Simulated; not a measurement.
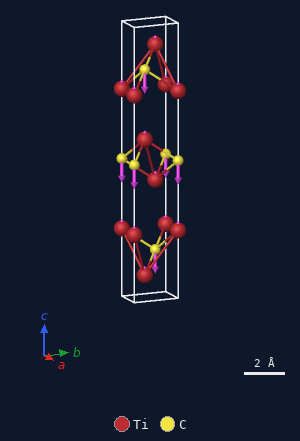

Lattice vibrations of solid Ti$_{2}$C, space group R-3m (No. 166), at the zone centre. The optical levels lie at 276 (×2), 356, 574, 662 (×2) cm⁻¹. One mode is drawn. The pink arrows give the relative displacements of the atoms. Style: ball-and-stick. Shown: the conventional cell (3 times the calculation's cell), slightly off an axis. Lengths and directions refer to the drawn axes.

Method: DFT LDA, scalar-relativistic, plane waves, PAW. (plane-wave cutoff 420 eV; k-point mesh 18 × 18 × 18; occupations fermi dirac; smearing width 0.15 eV; no spin polarisation)

The frequencies depend somewhat on the k-mesh and the smearing.

### To which level does it belong?

The level at 574 cm⁻¹. This is the A₂u mode, optical level 3 of 4, counted from below, infrared-active by symmetry. The C sublattice moves against the Ti sublattice, along c; the kinetic energy is shared as C 89 %, Ti 11 %. In this calculation the crystal has no gap, so free carriers would screen its infrared response.
